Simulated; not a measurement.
**Geometry relaxation, with input and output: ZnSe (part 4 of 4)**

ZnSe (16 atoms in the cell); DFT PBEsol, scalar-relativistic, plane waves, PAW, spin-polarised; cutoff 420 eV, 1×1×8 k-mesh, Gaussian smearing of 0.05 eV, collinear spins. The structure derives from an entry of the Crystallography Open Database. It belongs to a series of runs on one base structure; here: wire along [1 1 0], 16 atoms a period.

Geometry of the input (Å; fractional positions):
```
17.0000  0.0000  0.0000
0.0000  19.2000  0.0000
0.0000  0.0000  3.9833
Zn 0.5000  0.7567  0.0000
Zn 0.5000  0.4633  0.0000
Se 0.5000  0.5367  0.5000
Se 0.5000  0.2433  0.5000
Zn 0.3828  0.6100  0.5000
Zn 0.3828  0.3166  0.5000
Se 0.6172  0.6834  0.0000
Se 0.6172  0.3900  0.0000
Zn 0.6172  0.6100  0.5000
Zn 0.6172  0.3166  0.5000
Se 0.3828  0.6834  0.0000
Se 0.3828  0.3900  0.0000
Zn 0.2657  0.4633  0.0000
Zn 0.7343  0.4633  0.0000
Se 0.2657  0.5367  0.5000
Se 0.7343  0.5367  0.5000
```

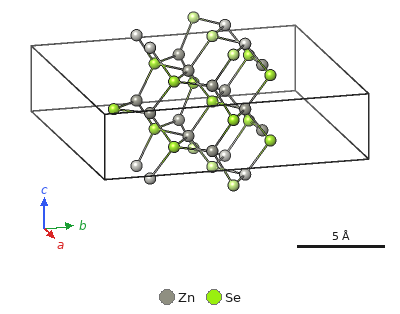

*The geometry at step 7 of the log (ball-and-stick view of the cell of the calculation, with the vacuum cut short, seen slightly off an axis; neighbours outside the cell are drawn fainter).*

Trajectory as extended XYZ (Å, eV, eV/Å), 12 frames, from step=1 to step=12
```
16
Lattice="17.0000 0.0000 0.0000 0.0000 19.2000 0.0000 0.0000 0.0000 3.9833" Properties=species:S:1:pos:R:3:forces:R:3 step=1 energy=-69643.82053 pressure_GPa=-0.57
Zn    8.5000   14.5290    0.0000    0.0000  -1.8943   0.0000
Zn    8.5000    8.8958    0.0000    0.0000   0.6321   0.0000
Se    8.5000   10.3041    1.9916    0.0000  -0.6782   0.0000
Se    8.5000    4.6710    1.9916    0.0000  -0.1622   0.0000
Zn    6.5084   11.7125    1.9916    0.1800   0.1842   0.0000
Zn    6.5084    6.0793    1.9916    1.8262   0.3196   0.0000
Se   10.4916   13.1207    0.0000    0.2825   0.6310   0.0000
Se   10.4916    7.4875    0.0000    1.1728  -0.8023   0.0000
Zn   10.4916   11.7125    1.9916   -0.1800   0.1842   0.0000
Zn   10.4916    6.0793    1.9916   -1.8262   0.3196   0.0000
Se    6.5084   13.1207    0.0000   -0.2825   0.6310   0.0000
Se    6.5084    7.4875    0.0000   -1.1728  -0.8023   0.0000
Zn    4.5167    8.8958    0.0000    0.9937   1.3289   0.0000
Zn   12.4833    8.8958    0.0000   -0.9937   1.3289   0.0000
Se    4.5167   10.3041    1.9916   -0.8927  -0.6102   0.0000
Se   12.4833   10.3041    1.9916    0.8927  -0.6102   0.0000
16
Lattice="17.0000 0.0000 0.0000 0.0000 19.2000 0.0000 0.0000 0.0000 3.9791" Properties=species:S:1:pos:R:3:forces:R:3 step=2 energy=-69645.42931 pressure_GPa=-0.46
Zn    8.5000   14.3343    0.0000    0.0000  -1.6152   0.0000
Zn    8.5000    8.8894    0.0000    0.0000   0.2224   0.0000
Se    8.5000   10.2679    1.9896    0.0000  -0.2623   0.0000
Se    8.5000    4.5734    1.9896    0.0000  -0.0749   0.0000
Zn    6.5022   11.7150    1.9896    0.0788   0.0457   0.0000
Zn    6.6816    6.1050    1.9896    1.2903   0.1228   0.0000
Se   10.5723   13.1430    0.0000    0.1299   0.4889   0.0000
Se   10.5393    7.4553    0.0000    0.6284  -0.4045   0.0000
Zn   10.4978   11.7150    1.9896   -0.0788   0.0457   0.0000
Zn   10.3184    6.1050    1.9896   -1.2903   0.1228   0.0000
Se    6.4277   13.1430    0.0000   -0.1299   0.4889   0.0000
Se    6.4607    7.4553    0.0000   -0.6284  -0.4045   0.0000
Zn    4.6088    9.0196    0.0000    0.7223   0.8160   0.0000
Zn   12.3912    9.0196    0.0000   -0.7223   0.8160   0.0000
Se    4.4472   10.3296    1.9896   -0.5149  -0.2040   0.0000
Se   12.5528   10.3296    1.9896    0.5149  -0.2040   0.0000
16
Lattice="17.0000 0.0000 0.0000 0.0000 19.2000 0.0000 0.0000 0.0000 3.9674" Properties=species:S:1:pos:R:3:forces:R:3 step=3 energy=-69646.32952 pressure_GPa=-0.28
Zn    8.5000   14.1441    0.0000    0.0000  -1.2620   0.0000
Zn    8.5000    8.8844    0.0000    0.0000  -0.0913   0.0000
Se    8.5000   10.2566    1.9837    0.0000  -0.0146   0.0000
Se    8.5000    4.5328    1.9837    0.0000  -0.3200   0.0000
Zn    6.5021   11.7174    1.9837   -0.0575  -0.0338   0.0000
Zn    6.8178    6.1199    1.9837    0.7673   0.1468   0.0000
Se   10.6119   13.1767    0.0000    0.2180   0.2957   0.0000
Se   10.5722    7.4299    0.0000    0.2745  -0.1318   0.0000
Zn   10.4979   11.7174    1.9837    0.0575  -0.0338   0.0000
Zn   10.1822    6.1199    1.9837   -0.7673   0.1468   0.0000
Se    6.3881   13.1767    0.0000   -0.2180   0.2957   0.0000
Se    6.4278    7.4299    0.0000   -0.2745  -0.1318   0.0000
Zn    4.6905    9.1026    0.0000    0.5873   0.4377   0.0000
Zn   12.3095    9.1026    0.0000   -0.5873   0.4377   0.0000
Se    4.4052   10.3444    1.9837   -0.2740   0.1293   0.0000
Se   12.5948   10.3444    1.9837    0.2740   0.1293   0.0000
16
Lattice="17.0000 0.0000 0.0000 0.0000 19.2000 0.0000 0.0000 0.0000 3.9610" Properties=species:S:1:pos:R:3:forces:R:3 step=4 energy=-69646.90093 pressure_GPa=-0.24
Zn    8.5000   13.9492    0.0000    0.0000  -1.0317   0.0000
Zn    8.5000    8.8626    0.0000    0.0000  -0.0887   0.0000
Se    8.5000   10.2628    1.9805    0.0000   0.0509   0.0000
Se    8.5000    4.4754    1.9805    0.0000  -0.2088   0.0000
Zn    6.4866   11.7144    1.9805   -0.0972  -0.0356   0.0000
Zn    6.9209    6.1349    1.9805    0.4806   0.0581   0.0000
Se   10.6641   13.2001    0.0000    0.1015   0.1961   0.0000
Se   10.5830    7.4224    0.0000    0.0716  -0.0373   0.0000
Zn   10.5134   11.7144    1.9805    0.0972  -0.0356   0.0000
Zn   10.0791    6.1349    1.9805   -0.4806   0.0581   0.0000
Se    6.3359   13.2001    0.0000   -0.1015   0.1961   0.0000
Se    6.4170    7.4224    0.0000   -0.0716  -0.0373   0.0000
Zn    4.7754    9.1690    0.0000    0.4288   0.3414   0.0000
Zn   12.2246    9.1690    0.0000   -0.4288   0.3414   0.0000
Se    4.3774   10.3841    1.9805   -0.1519   0.1165   0.0000
Se   12.6226   10.3841    1.9805    0.1519   0.1165   0.0000
16
Lattice="17.0000 0.0000 0.0000 0.0000 19.2000 0.0000 0.0000 0.0000 3.9552" Properties=species:S:1:pos:R:3:forces:R:3 step=5 energy=-69647.25585 pressure_GPa=-0.19
Zn    8.5000   13.7542    0.0000    0.0000  -0.6944   0.0000
Zn    8.5000    8.8523    0.0000    0.0000  -0.0107   0.0000
Se    8.5000   10.2805    1.9776    0.0000   0.0088   0.0000
Se    8.5000    4.4338    1.9776    0.0000  -0.2320   0.0000
Zn    6.4642   11.7096    1.9776   -0.1138   0.0566   0.0000
Zn    6.9974    6.1423    1.9776    0.1967   0.1112   0.0000
Se   10.6988   13.2172    0.0000    0.0642   0.0421   0.0000
Se   10.5771    7.4237    0.0000   -0.0316  -0.0402   0.0000
Zn   10.5358   11.7096    1.9776    0.1138   0.0566   0.0000
Zn   10.0026    6.1423    1.9776   -0.1967   0.1112   0.0000
Se    6.3012   13.2172    0.0000   -0.0642   0.0421   0.0000
Se    6.4229    7.4237    0.0000    0.0316  -0.0402   0.0000
Zn    4.8573    9.2316    0.0000    0.2532   0.2685   0.0000
Zn   12.1427    9.2316    0.0000   -0.2532   0.2685   0.0000
Se    4.3564   10.4151    1.9776   -0.0704   0.0260   0.0000
Se   12.6436   10.4151    1.9776    0.0704   0.0260   0.0000
16
Lattice="17.0000 0.0000 0.0000 0.0000 19.2000 0.0000 0.0000 0.0000 3.9458" Properties=species:S:1:pos:R:3:forces:R:3 step=6 energy=-69647.44841 pressure_GPa=-0.11
Zn    8.5000   13.5593    0.0000    0.0000  -0.3988   0.0000
Zn    8.5000    8.8617    0.0000    0.0000   0.0348   0.0000
Se    8.5000   10.3053    1.9729    0.0000   0.0127   0.0000
Se    8.5000    4.3967    1.9729    0.0000  -0.0151   0.0000
Zn    6.4315   11.7170    1.9729   -0.0782   0.0332   0.0000
Zn    7.0469    6.1564    1.9729    0.1096   0.0031   0.0000
Se   10.7289   13.2128    0.0000   -0.0391   0.0393   0.0000
Se   10.5579    7.4310    0.0000   -0.0134   0.0073   0.0000
Zn   10.5685   11.7170    1.9729    0.0782   0.0332   0.0000
Zn    9.9531    6.1564    1.9729   -0.1096   0.0031   0.0000
Se    6.2711   13.2128    0.0000    0.0391   0.0393   0.0000
Se    6.4421    7.4310    0.0000    0.0134   0.0073   0.0000
Zn    4.9312    9.2905    0.0000    0.1344   0.1276   0.0000
Zn   12.0688    9.2905    0.0000   -0.1344   0.1276   0.0000
Se    4.3415   10.4308    1.9729   -0.0531  -0.0273   0.0000
Se   12.6585   10.4308    1.9729    0.0531  -0.0273   0.0000
16
Lattice="17.0000 0.0000 0.0000 0.0000 19.2000 0.0000 0.0000 0.0000 3.9410" Properties=species:S:1:pos:R:3:forces:R:3 step=7 energy=-69647.53018 pressure_GPa=-0.02
Zn    8.5000   13.3643    0.0000    0.0000  -0.1505   0.0000
Zn    8.5000    8.8966    0.0000    0.0000   0.0124   0.0000
Se    8.5000   10.3474    1.9705    0.0000  -0.0319   0.0000
Se    8.5000    4.3919    1.9705    0.0000  -0.0571   0.0000
Zn    6.3818   11.7191    1.9705   -0.0741   0.0401   0.0000
Zn    7.0838    6.1741    1.9705   -0.0278   0.0346   0.0000
Se   10.7441   13.2080    0.0000   -0.0384   0.0103   0.0000
Se   10.5378    7.4477    0.0000   -0.0249   0.0176   0.0000
Zn   10.6182   11.7191    1.9705    0.0741   0.0401   0.0000
Zn    9.9162    6.1741    1.9705    0.0278   0.0346   0.0000
Se    6.2559   13.2080    0.0000    0.0384   0.0103   0.0000
Se    6.4622    7.4477    0.0000    0.0249   0.0176   0.0000
Zn    4.9879    9.3315    0.0000    0.0130   0.0283   0.0000
Zn   12.0121    9.3315    0.0000   -0.0130   0.0283   0.0000
Se    4.3107   10.4195    1.9705    0.0031  -0.0174   0.0000
Se   12.6893   10.4195    1.9705   -0.0031  -0.0174   0.0000
16
Lattice="17.0000 0.0000 0.0000 0.0000 19.2000 0.0000 0.0000 0.0000 3.9506" Properties=species:S:1:pos:R:3:forces:R:3 step=8 energy=-69647.53151 pressure_GPa=0.01
Zn    8.5000   13.1643    0.0000    0.0000  -0.0662   0.0000
Zn    8.5000    8.9440    0.0000    0.0000  -0.1023   0.0000
Se    8.5000   10.3532    1.9753    0.0000   0.3610   0.0000
Se    8.5000    4.4123    1.9753    0.0000   0.0195   0.0000
Zn    6.2624   11.7575    1.9753    0.1806  -0.1681   0.0000
Zn    7.0873    6.2030    1.9753   -0.0135  -0.0085   0.0000
Se   10.7477   13.2023    0.0000    0.0483   0.1015   0.0000
Se   10.5263    7.4715    0.0000    0.0065   0.0191   0.0000
Zn   10.7376   11.7575    1.9753   -0.1806  -0.1681   0.0000
Zn    9.9127    6.2030    1.9753    0.0135  -0.0085   0.0000
Se    6.2523   13.2023    0.0000   -0.0483   0.1015   0.0000
Se    6.4737    7.4715    0.0000   -0.0065   0.0191   0.0000
Zn    4.9801    9.3375    0.0000    0.0419  -0.0432   0.0000
Zn   12.0199    9.3375    0.0000   -0.0419  -0.0432   0.0000
Se    4.2665   10.3915    1.9753   -0.0909  -0.0068   0.0000
Se   12.7335   10.3915    1.9753    0.0909  -0.0068   0.0000
16
Lattice="17.0000 0.0000 0.0000 0.0000 19.2000 0.0000 0.0000 0.0000 3.9548" Properties=species:S:1:pos:R:3:forces:R:3 step=9 energy=-69647.53528 pressure_GPa=0.00
Zn    8.5000   12.9643    0.0000    0.0000   0.1402   0.0000
Zn    8.5000    8.9615    0.0000    0.0000   0.0689   0.0000
Se    8.5000   10.4304    1.9774    0.0000  -0.1971   0.0000
Se    8.5000    4.4550    1.9774    0.0000   0.0083   0.0000
Zn    6.2604   11.7114    1.9774   -0.0599   0.1159   0.0000
Zn    7.0862    6.2440    1.9774    0.0019  -0.0225   0.0000
Se   10.7493   13.1777    0.0000   -0.0218  -0.0649   0.0000
Se   10.5230    7.5131    0.0000    0.0021   0.0037   0.0000
Zn   10.7396   11.7114    1.9774    0.0599   0.1159   0.0000
Zn    9.9138    6.2440    1.9774   -0.0019  -0.0225   0.0000
Se    6.2507   13.1777    0.0000    0.0218  -0.0649   0.0000
Se    6.4770    7.5131    0.0000   -0.0021   0.0037   0.0000
Zn    4.9569    9.3537    0.0000   -0.0615   0.0270   0.0000
Zn   12.0431    9.3537    0.0000    0.0615   0.0270   0.0000
Se    4.2186   10.3946    1.9774    0.0297  -0.0693   0.0000
Se   12.7814   10.3946    1.9774   -0.0297  -0.0693   0.0000
16
Lattice="17.0000 0.0000 0.0000 0.0000 19.2000 0.0000 0.0000 0.0000 3.9484" Properties=species:S:1:pos:R:3:forces:R:3 step=10 energy=-69647.55032 pressure_GPa=0.00
Zn    8.5000   13.1184    0.0000    0.0000   0.0067   0.0000
Zn    8.5000    8.9476    0.0000    0.0000   0.0107   0.0000
Se    8.5000   10.3951    1.9742    0.0000   0.0101   0.0000
Se    8.5000    4.4264    1.9742    0.0000   0.0017   0.0000
Zn    6.2819   11.7292    1.9742    0.0132  -0.0251   0.0000
Zn    7.0849    6.2140    1.9742   -0.0047   0.0041   0.0000
Se   10.7468   13.1952    0.0000    0.0625   0.0040   0.0000
Se   10.5258    7.4889    0.0000   -0.0093  -0.0026   0.0000
Zn   10.7181   11.7292    1.9742   -0.0132  -0.0251   0.0000
Zn    9.9151    6.2140    1.9742    0.0047   0.0041   0.0000
Se    6.2532   13.1952    0.0000   -0.0625   0.0040   0.0000
Se    6.4742    7.4889    0.0000    0.0093  -0.0026   0.0000
Zn    4.9638    9.3395    0.0000    0.0107  -0.0186   0.0000
Zn   12.0362    9.3395    0.0000   -0.0107  -0.0186   0.0000
Se    4.2468   10.3895    1.9742    0.0031   0.0236   0.0000
Se   12.7532   10.3895    1.9742   -0.0031   0.0236   0.0000
16
Lattice="17.0000 0.0000 0.0000 0.0000 19.2000 0.0000 0.0000 0.0000 3.9475" Properties=species:S:1:pos:R:3:forces:R:3 step=11 energy=-69647.55122 pressure_GPa=-0.00
Zn    8.5000   13.1430    0.0000    0.0000  -0.0002   0.0000
Zn    8.5000    8.9476    0.0000    0.0000   0.0087   0.0000
Se    8.5000   10.3947    1.9738    0.0000  -0.0088   0.0000
Se    8.5000    4.4237    1.9738    0.0000  -0.0024   0.0000
Zn    6.2916   11.7244    1.9738    0.0074   0.0016   0.0000
Zn    7.0856    6.2115    1.9738   -0.0034   0.0000   0.0000
Se   10.7513   13.1942    0.0000    0.0014   0.0010   0.0000
Se   10.5233    7.4863    0.0000   -0.0021   0.0004   0.0000
Zn   10.7084   11.7244    1.9738   -0.0074   0.0016   0.0000
Zn    9.9144    6.2115    1.9738    0.0034   0.0000   0.0000
Se    6.2487   13.1942    0.0000   -0.0014   0.0010   0.0000
Se    6.4767    7.4863    0.0000    0.0021   0.0004   0.0000
Zn    4.9671    9.3364    0.0000   -0.0007   0.0007   0.0000
Zn   12.0329    9.3364    0.0000    0.0007   0.0007   0.0000
Se    4.2531   10.3927    1.9738    0.0000  -0.0025   0.0000
Se   12.7469   10.3927    1.9738    0.0000  -0.0025   0.0000
16
Lattice="17.0000 0.0000 0.0000 0.0000 19.2000 0.0000 0.0000 0.0000 3.9475" Properties=species:S:1:pos:R:3:forces:R:3 step=12 energy=-69647.55020 pressure_GPa=-0.00
Zn    8.5000   13.1430    0.0000    0.0000  -0.0002   0.0000
Zn    8.5000    8.9476    0.0000    0.0000   0.0087   0.0000
Se    8.5000   10.3947    1.9738    0.0000  -0.0087   0.0000
Se    8.5000    4.4237    1.9738    0.0000  -0.0025   0.0000
Zn    6.2916   11.7244    1.9738    0.0074   0.0016   0.0000
Zn    7.0856    6.2115    1.9738   -0.0034   0.0000   0.0000
Se   10.7513   13.1942    0.0000    0.0014   0.0011   0.0000
Se   10.5233    7.4863    0.0000   -0.0021   0.0004   0.0000
Zn   10.7084   11.7244    1.9738   -0.0074   0.0016   0.0000
Zn    9.9144    6.2115    1.9738    0.0034   0.0000   0.0000
Se    6.2487   13.1942    0.0000   -0.0014   0.0011   0.0000
Se    6.4767    7.4863    0.0000    0.0021   0.0004   0.0000
Zn    4.9671    9.3364    0.0000   -0.0007   0.0007   0.0000
Zn   12.0329    9.3364    0.0000    0.0007   0.0007   0.0000
Se    4.2531   10.3927    1.9738   -0.0001  -0.0024   0.0000
Se   12.7469   10.3927    1.9738    0.0001  -0.0024   0.0000
```

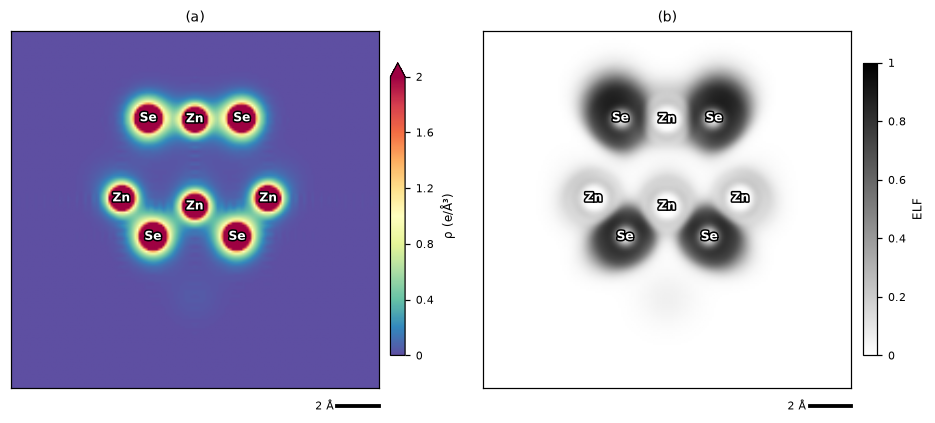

*(a) valence pseudo-density; (b) ELF on the (001) plane of the calculation cell, a cut from vacuum to vacuum.*

Zn–Se (2.25 Å): ρ at the midpoint is about 0.62 e/Å³; the ELF is about 0.60 at the midpoint. Zn–Se (2.50 Å): ρ at the midpoint is about 0.43 e/Å³; the ELF is about 0.60 at the midpoint. The density dies away to nearly zero in the vacuum. The plotted fields are those of the smooth pseudo-waves, so they aren't physical inside the PAW spheres.

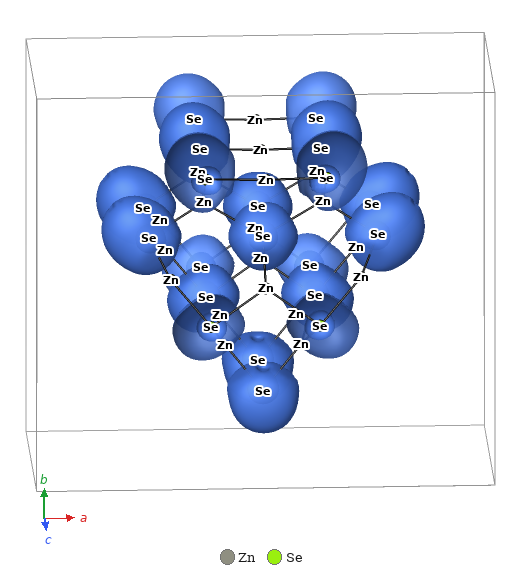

*Isosurface of the electron localisation function at 0.65 (blue), seen from the side, at a tilt. Core shells and regions of very low density are left out. Sticks mark near contacts.*

Values along some short contacts: Zn–Se (2.25 Å): the ELF is about 0.60 at the midpoint. Zn–Se (2.35 Å): the ELF is about 0.60 at the midpoint.

Key numbers

```csv
quantity,value
outcome,converged
electrons treated,224
free energy,−69647.5502 eV
Fermi energy,−0.490 eV
gap on the k-point mesh,0.73 eV
net moment of the cell,0.00 μB
integrated absolute moment,0.00 μB
final volume,1288.46 Å³
largest force (length of the vector) at the end,0.009 eV/Å
hardware,"4 threads of Intel Xeon @ 2.90GHz (Ice Lake), 192 GiB of memory available, shared host"
wall time,16 min (CPU time 60 min)
peak memory,4.1 GiB
```

Notes

The electronic state found may not be the lowest one. Notes on the run: a screening estimate came out negative during mixing; starting moments were lost or changed; the exchange-correlation potential is rough where the density is thin.
